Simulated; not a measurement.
Geometry relaxation of Al6N (part 1 of 3)

Al6N (slab, 14 atoms in the cell), computed with DFT PBE, scalar-relativistic, plane waves, PAW, PAW set soft_1, no spin polarisation.

The structure derives from an entry of the Crystallography Open Database. The input holds or restrains some coordinates. Figures and captions count atoms from 1; the log counts them from 0 in places.

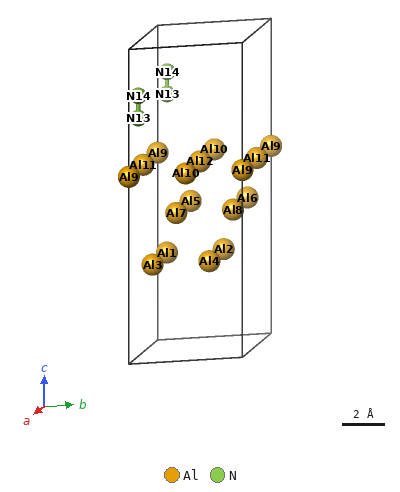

**Figure 1.** The structure as given in the input (ball-and-stick view of the cell of the calculation, with the vacuum cut short, seen slightly off an axis; atoms are numbered from 1 in the order of the input). An atom can appear more than once, as a periodic image.

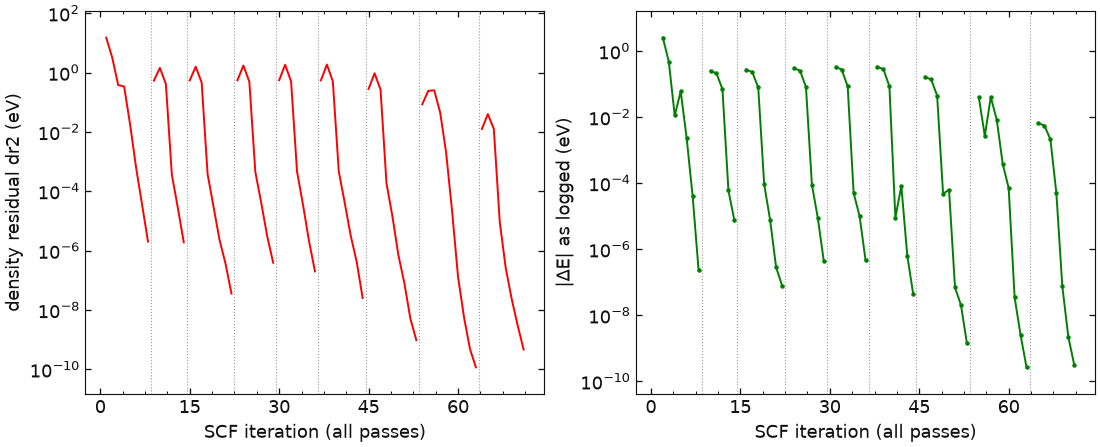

**Figure 2.** Convergence of the self-consistent field: density residual dr2 and size of the energy change against the SCF iteration. The dotted lines part the SCF passes of the relaxation: geometry steps, rejected trials and re-solves on a re-selected basis. The 9 passes take 6 to 10 iterations each, 71 in all.

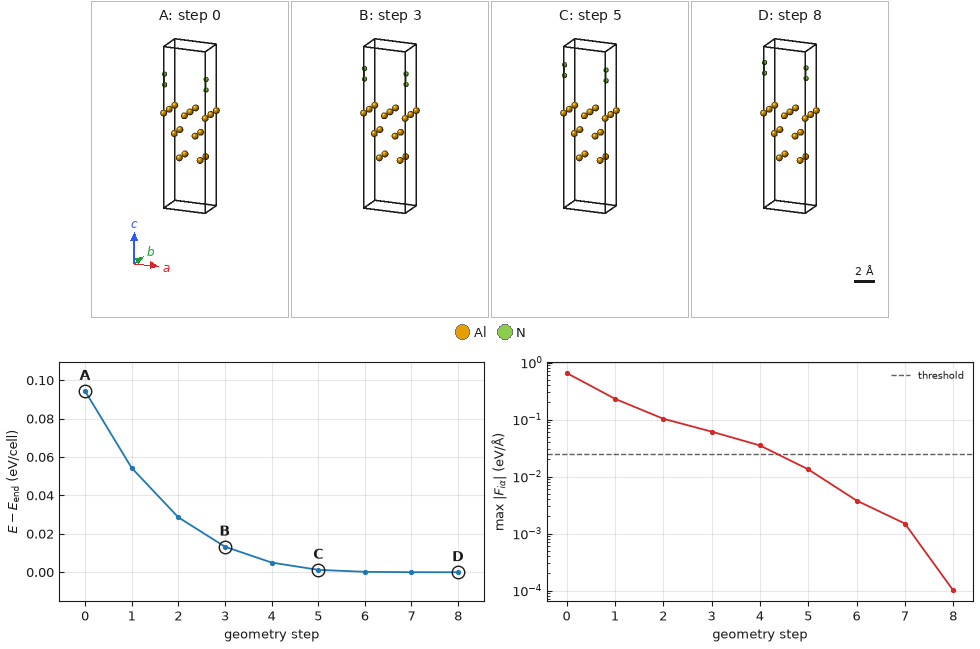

**Figure 3.** Frames of the restrained relaxation (ball-and-stick view of the cell of the calculation, with the vacuum cut short, seen slightly off an axis) above the curves, on which the letters mark them (the first geometry is step 0 here and step 1 in the log).

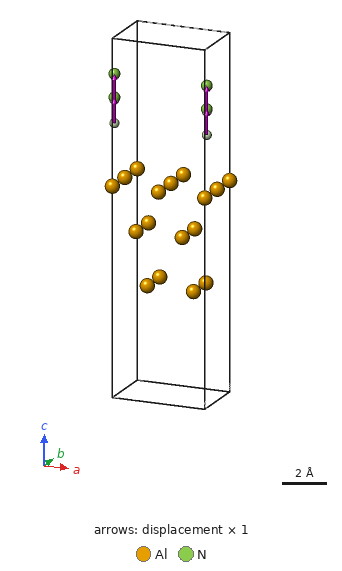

**Figure 4.** Start (faint) and end (solid) with the displacements as pink arrows, at true length (ball-and-stick view of the cell of the calculation, with the vacuum cut short, seen slightly off an axis). After 8 geometry steps the energy has fallen by 94.4 meV per cell of the calculation. The largest force component goes from 0.66 to 0.0001 eV/Å. The largest moves, 1.20 Å, are those of N13 and N14. Al stays in place. The cell doesn't change. (Atoms are counted from 1 in the order of the input.)

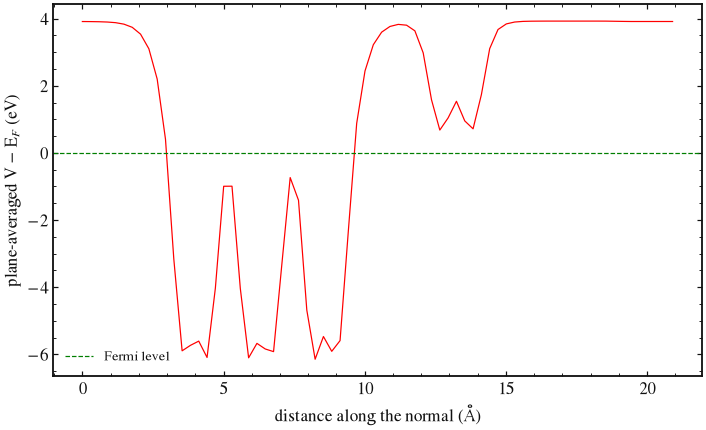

**Figure 5.** Plane average of the electrostatic potential energy of an electron across the cell, from the Fermi level. The vacuum level lies 3.93 eV above the Fermi level.

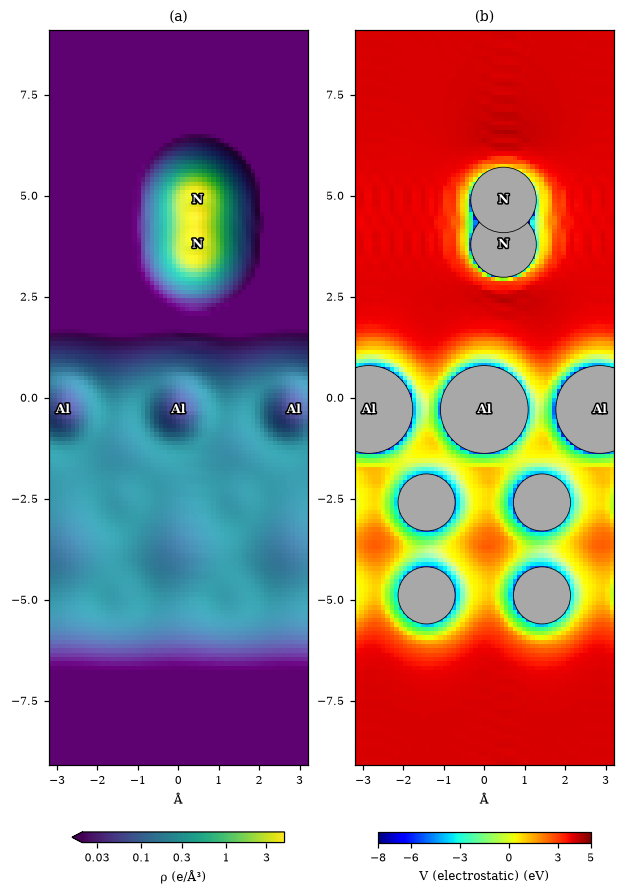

**Figure 6.** (a) valence charge density (pseudo); (b) electrostatic potential energy of an electron on the (100) plane of the calculation cell, a cut from vacuum to vacuum. Grey discs, where drawn, cover atomic cores. The section cuts through Al and N sites. N–N (1.10 Å): ρ is about 4.5 e/Å³ halfway. Al–Al (2.86 Å): ρ at the midpoint is about 0.21 e/Å³. The density dies away to nearly zero in the vacuum. The fields are those of the smooth PAW valence density.

The input and output of the run follow.

Input file
```yaml
crystal:
  lattice:
    - [5.7135165839, 0.0, 0.0]
    - [-2.8567582919, 4.9480505066, 0.0]
    - [0.0, 0.0, 21.2013781942]
  atoms:
    - { symbol: Al, position: [0.3333333333, 0.1666666667, 0.1886669802] }
    - { symbol: Al, position: [0.3333333333, 0.6666666667, 0.1886669802] }
    - { symbol: Al, position: [0.8333333333, 0.1666666667, 0.1886669802] }
    - { symbol: Al, position: [0.8333333333, 0.6666666667, 0.1886669802] }
    - { symbol: Al, position: [0.1666666667, 0.3333333333, 0.2971844467] }
    - { symbol: Al, position: [0.1666666667, 0.8333333333, 0.2971844467] }
    - { symbol: Al, position: [0.6666666667, 0.3333333333, 0.2971844467] }
    - { symbol: Al, position: [0.6666666667, 0.8333333333, 0.2971844467] }
    - { symbol: Al, position: [0.0, 0.0, 0.4056990124] }
    - { symbol: Al, position: [0.0, 0.5, 0.4056990124] }
    - { symbol: Al, position: [0.5, 0.0, 0.4056990124] }
    - { symbol: Al, position: [0.5, 0.5, 0.4056990124] }
    - { symbol: "N", position: [0.0, 0.0833333333, 0.5415392381] }
    - { symbol: "N", position: [0.0, 0.0833333333, 0.5934226577] }
basis:
  ecutwfc: 420
kpoints:
  mp_grid: { grid: [6, 6, 1] }
hamiltonian:
  xc: pbe
  pseudopotentials: { kind: paw, paw: { folder: soft_1 } }
scf:
  occupations: { method: gaussian, width: 0.1 }
output:
  forces: true
  eigenvalues: true
  write_density: true
  write_potential: true
  elf: true
  volumetric_format: npy
relax:
  adjacent_minimum: "off"
  f_tol: 0.025
  max_steps: 16
  constraints:
    - { sites: [0, 1, 2, 3, 4, 5, 6, 7, 8, 9, 10, 11] }
    - { sites: [12, 13], fix: xy }
efield:
  axis: 3
  dipole_correction: true
  ramp_width: 0.04
```

Run as:
```bash
dft run input.yaml --threads 1 --pin off --max-ram 3072MiB --backend cpu --events-out ev --progress --plain --runs-dir out
```

Log
```
Engine: dft, x86_64-unknown-linux-gnu
Pseudopotentials: kind: paw
Pseudopotential: Al, paw, valence charge 3, recommended cutoff 420 eV (normal), [file]
Pseudopotential: N, paw, valence charge 5, recommended cutoff 420 eV (normal), [file]
Functional definition: PBE
  parameter kappa = 0.804
  parameter beta = 0.06672455060314922
  exchange = pbe_x(kappa = kappa, mu = beta*pi^2/3)
  correlation = pbe_c(beta = beta)
Crystal: 14 atoms, lattice volume = 599.379 Å³
Basis set: ecut = 420 eV, 11807 PW (Γ), exchange–correlation on 80×80×288 points (8 copies of the dense FFT grid, shifted against one another)
Bands: 37, of which v1, the nominal top of the filled ones, is band 23 counted from 1 (22 counted from 0)
Symmetry: 1 space group operations
Space group: P1 (ITA 1), of the structure as read, at distance tolerance 8.4e-5 Å
k-points: 20 of 36 (time reversal used)
Non-local potential: Al, projectors of the file, l = 0: 2, l = 1: 2, l = 2: 1
Non-local potential: N, projectors of the file, l = 0: 2, l = 1: 2, l = 2: 1
PAW form: soft (Blöchl's): semilocal exchange-correlation on the pseudo side does not see the compensation charge
PAW one-centre angular grid: Al, 110 points (default); XC on 64 Gauss nodes
PAW one-centre angular grid: N, 110 points (default); XC on 64 Gauss nodes
Initial wavefunctions: pseudopotential atomic-orbital guess
Functional: x = pbe(κ = 0.804, μ = 0.2195149727645171), c = pbe(β = 0.06672455060314922)
SCF iter   1: F=—  HF=-7218.256601 eV  |F-HF|=—  |Δ(HF+E_count)|=         —  Δρ=3.04e-2  dr2=1.50e1  ethr=3.10e-3  p=-0.000 e·Å  D=-2.04e-7 V/Å  ΔV_dip=0.00 eV  dr2_dipole=7.54e-3  V_vac-E_F(+/−)=6.44/6.44 eV  ⟨swp⟩=7.2  Hψ=4491  notcnv=0  defer=2
efield: sawtooth ramp at fractional position 0.8710 (placed from the atoms, in the widest stretch of the axis that holds none; the zero of the levels goes with the place), width 0.0400; the density the first Hamiltonian is built on has a dipole p = -0.000 e·Å; the dipole correction subtracts the counter field D = -2.04e-7 V/Å, which shifts the + side's vacuum level by +0.00 eV against the − side's; the planar-averaged density in the ramp window peaks in size at 1.8e-5 e/Å³
preconditioner: auto → LDOS  [metal: Δε(μ)=0.085 eV  Ē_g=7.032 eV  σ=0.100 eV  W_gap=0.43  n_scr=66 (ndim 8)  ℏωp=10.1 eV  f_vac=0.462  D(μ)=6.09/eV (n_scr^D=26)  β→1.0]
SCF iter   2: F=—  HF=-7215.710804 eV  |F-HF|=—  |Δ(HF+E_count)|=    2.55e0  Δρ=1.59e-2  dr2=3.21e0  ethr=3.10e-3  p=0.077 e·Å  D=2.32e-2 V/Å  ΔV_dip=-0.49 eV  dr2_dipole=8.48e-4  V_vac-E_F(+/−)=2.93/3.42 eV  ⟨swp⟩=4.9  Hψ=2191  notcnv=0  defer=106
SCF iter   3: F=—  HF=-7215.233110 eV  |F-HF|=—  |Δ(HF+E_count)|=   4.78e-1  Δρ=6.26e-3  dr2=3.80e-1  ethr=3.10e-3  p=-0.033 e·Å  D=-1.00e-2 V/Å  ΔV_dip=0.21 eV  dr2_dipole=8.35e-3  V_vac-E_F(+/−)=4.43/4.22 eV  ⟨swp⟩=3.7  Hψ=1586  notcnv=0  defer=109
SCF iter   4: F=—  HF=-7215.221913 eV  |F-HF|=—  |Δ(HF+E_count)|=   1.12e-2  Δρ=6.91e-3  dr2=3.37e-1  ethr=8.26e-4  p=0.034 e·Å  D=1.02e-2 V/Å  ΔV_dip=-0.22 eV  dr2_dipole=3.96e-3  V_vac-E_F(+/−)=3.84/4.06 eV  ⟨swp⟩=3.4  Hψ=1441  notcnv=0  defer=105
SCF iter   5: F=—  HF=-7215.161250 eV  |F-HF|=—  |Δ(HF+E_count)|=   6.07e-2  Δρ=1.59e-3  dr2=1.79e-2  ethr=7.33e-4  p=0.014 e·Å  D=4.12e-3 V/Å  ΔV_dip=-0.09 eV  dr2_dipole=1.77e-4  V_vac-E_F(+/−)=3.90/3.99 eV  ⟨swp⟩=2.0  Hψ=1388  notcnv=0  defer=103
SCF iter   6: F=—  HF=-7215.158985 eV  |F-HF|=—  |Δ(HF+E_count)|=   2.27e-3  Δρ=2.82e-4  dr2=6.32e-4  ethr=3.90e-5  p=0.010 e·Å  D=3.11e-3 V/Å  ΔV_dip=-0.07 eV  dr2_dipole=5.19e-7  V_vac-E_F(+/−)=3.89/3.95 eV  ⟨swp⟩=2.0  Hψ=808  notcnv=0  defer=103
SCF iter   7: F=—  HF=-7215.159026 eV  |F-HF|=—  |Δ(HF+E_count)|=   4.05e-5  Δρ=4.61e-5  dr2=3.62e-5  ethr=1.37e-6  p=0.009 e·Å  D=2.79e-3 V/Å  ΔV_dip=-0.06 eV  dr2_dipole=1.94e-7  V_vac-E_F(+/−)=3.88/3.94 eV  ⟨swp⟩=2.0  Hψ=1138  notcnv=0  defer=103
SCF iter   8: F=-7215.159025 eV  HF=-7215.159026 eV  |F-HF|=4.97e-7  |Δ(HF+E_count)|=   2.28e-7  Δρ=1.25e-5  dr2=2.01e-6  ethr=3.40e-8  p=0.009 e·Å  D=2.83e-3 V/Å  ΔV_dip=-0.06 eV  dr2_dipole=1.75e-8  V_vac-E_F(+/−)=3.88/3.94 eV  ⟨swp⟩=37.9  Hψ=9405  notcnv=0
SCF 1 converged in 8 iterations: F = -7215.159025 eV  dr2 = 2.01e-6
  greatest PAW one-centre occupation: 0.859 electrons in one spin orbital (limit 2), on the N atom at site 13 (counted from 0), in its partial waves of l = 0
relax step   1: F+E_penalty+E_count = -7215.15902541 eV  Δ(F+E_penalty+E_count) = +0.000e0 eV  max|allowed force component| = 6.574e-1 eV/Å  Δτ_max = 0.0000 Å  (8 SCF iters, dr2 threshold 1.56e-5 eV, accepted)
Initial density: handed on by an earlier stage of this run
Initial wavefunctions: those handed on with the density
iter 1 solved again at ethr=1.14e-3 eV; its pass at ethr=3.10e-3 eV (dr2=5.26e-1 eV) is discarded
```

The PBE relaxation behind this (14 atoms in its input) needed 3.1 min of wall time on one thread of Intel Xeon 6975P-C (Granite Rapids), with a peak memory of 0.86 GiB. The host was shared with other jobs. The program was a development build.
